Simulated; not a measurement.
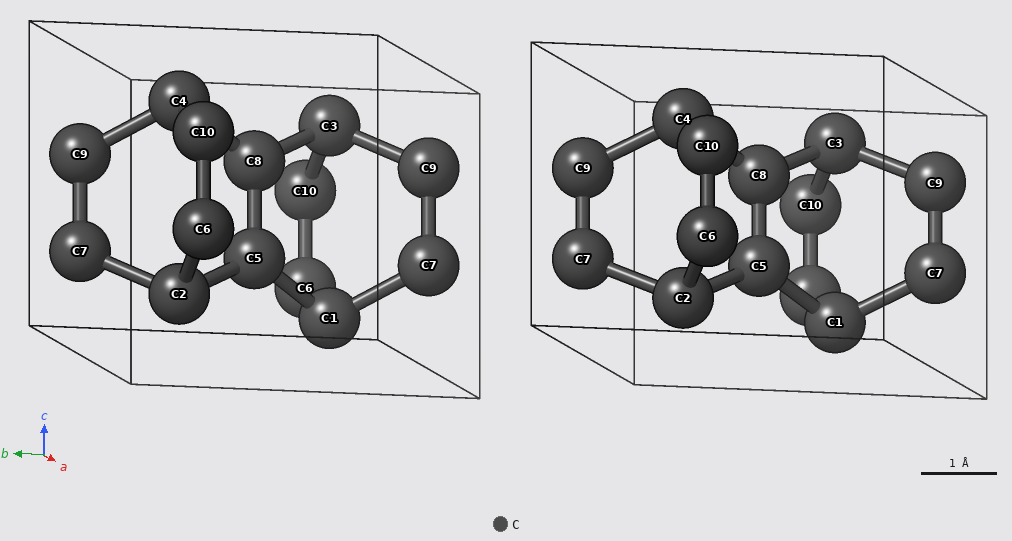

Two geometries of solid C (set up in P6/mmm) (coarse preliminary run), drawn at one scale. One is the start of a relaxation, the other its converged end. The picture is a ball-and-stick view of the cell of the calculation, seen from a free direction.

Computed with an electronic-structure code, DFT PBE, scalar-relativistic, plane waves, PAW. Set-up: plane-wave cutoff 420 eV; k-point mesh 6 × 6 × 6; occupations gaussian; smearing width 0.1 eV; no spin polarisation; cell and atoms relaxed; force threshold 0.05 eV/Å; at most 80 steps.

Question: Which geometry has the lower energy?

Answer: The left one is the relaxed one. After 5 accepted moves (8 points after the start) the energy has fallen by 174 meV per atom. The largest force component goes from 4.9 to 0.002 eV/Å. The pressure goes from 29.83 to 0.04 GPa. The line search rejected the trial step at point 3 of the run, counted from 0. The SCF was repeated twice at an unchanged geometry on a basis and grid sized afresh for the cell, which shifted the energy by 3.0 meV per atom at most. No atom moves by more than 0.005 Å relative to the cell. The drawn cell changes as follows: a = b 4.890 → 4.837 Å (−1.1 %), c 3.880 → 4.172 Å (+7.5 %); the volume changes by +5.2 %. Some distances before and after: C1–C3 1.428 → 1.535 Å, C5–C8 1.242 → 1.331 Å, C1–C5 1.536 → 1.542 Å. Bond angles that change, for instance: C1–C6–C2 133.6° → 129.9°, C5–C2–C6 105.5° → 103.3°. The space group stays P6/mmm (No. 191).

Timing: a run of the PBE cell relaxation behind this (10 atoms in its input) took 20 s (wall time) on 2 threads of Intel Xeon Platinum 8259CL (Skylake/Cascade Lake), with a peak memory of 0.44 GiB. Command: `dft run input.yaml --threads 2 --pin off --max-ram 5120MiB --backend cpu --events-out ev --progress --plain --runs-dir out`. The host was shared, so the time is rough. The program was a development build.
